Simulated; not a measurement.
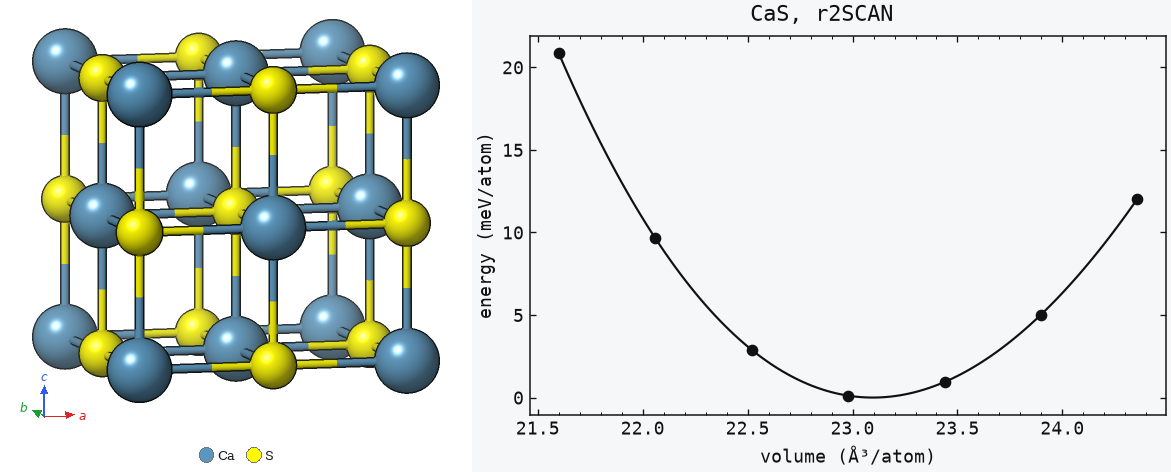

Plotted: energy against volume for CaS, space group Fm-3m (No. 225). The conventional cell is drawn beside the plot.

Structure:
```cif
data_structure
_symmetry_space_group_name_H-M 'P 1'
_symmetry_Int_Tables_number 1
_cell_length_a 4.0206
_cell_length_b 4.0206
_cell_length_c 4.0206
_cell_angle_alpha 60.000
_cell_angle_beta 60.000
_cell_angle_gamma 60.000
_cell_volume 45.96
loop_
_atom_site_label
_atom_site_type_symbol
_atom_site_fract_x
_atom_site_fract_y
_atom_site_fract_z
_atom_site_occupancy
Ca1 Ca 0.00000 0.00000 0.00000 1
S1 S 0.50000 0.50000 0.50000 1
```

Calculation: plane-wave DFT, no spin polarisation; energies at scaled volumes of the given cell, shape and fractions fixed, counted from the fit's minimum, third-order Birch-Murnaghan fit. Level: r2SCAN.

```json
{"setting": "k mesh", "value": "8×8×8"}
{"setting": "occupations", "value": "Fermi–Dirac"}
{"setting": "smearing width", "value": "0.05 eV"}
{"setting": "potentials", "value": "built-in PAW"}
{"setting": "wave cutoff", "value": "500 eV"}
{"setting": "density cutoff", "value": "2000 eV"}
```

This calculation gives: equilibrium volume 23.10 Å³/atom and bulk modulus 61.4 GPa.

Now the level changes from r2SCAN to PBEsol. The second calculation uses wave cutoff 420.0 eV. Predict the effect.

The equilibrium volume falls from 23.10 to 22.34 Å³/atom (−3.3 %) and the bulk modulus hardly changes (61.4 and 61.6 GPa).

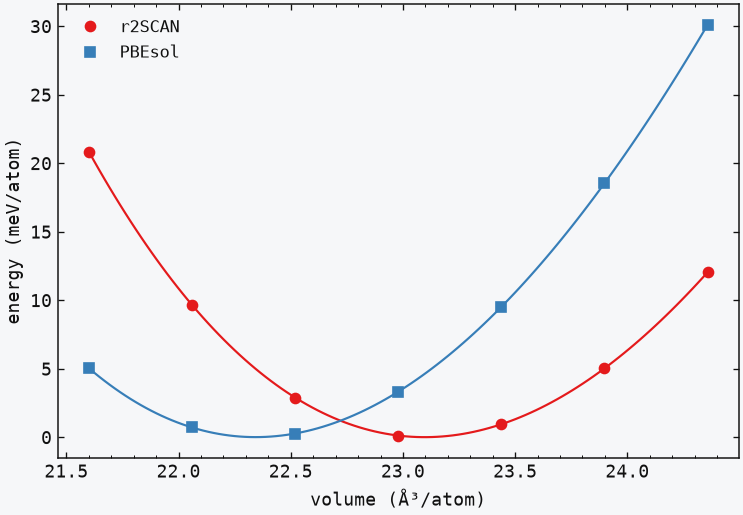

The two results together.

V0 and the bulk modulus come from third-order Birch–Murnaghan fits.

Wall time of the runs with 2 atoms in the input: PBEsol single point (7 runs), 0.63 to 0.81 s each; r2SCAN single point (7 runs), 1.4 to 1.7 s each; PBEsol equation of state, 5 s; r2SCAN equation of state, 10 s. They ran on 2 threads of Arm Neoverse V2. This isn't a like-for-like benchmark. The hosts were shared with other jobs. The program was a development build.
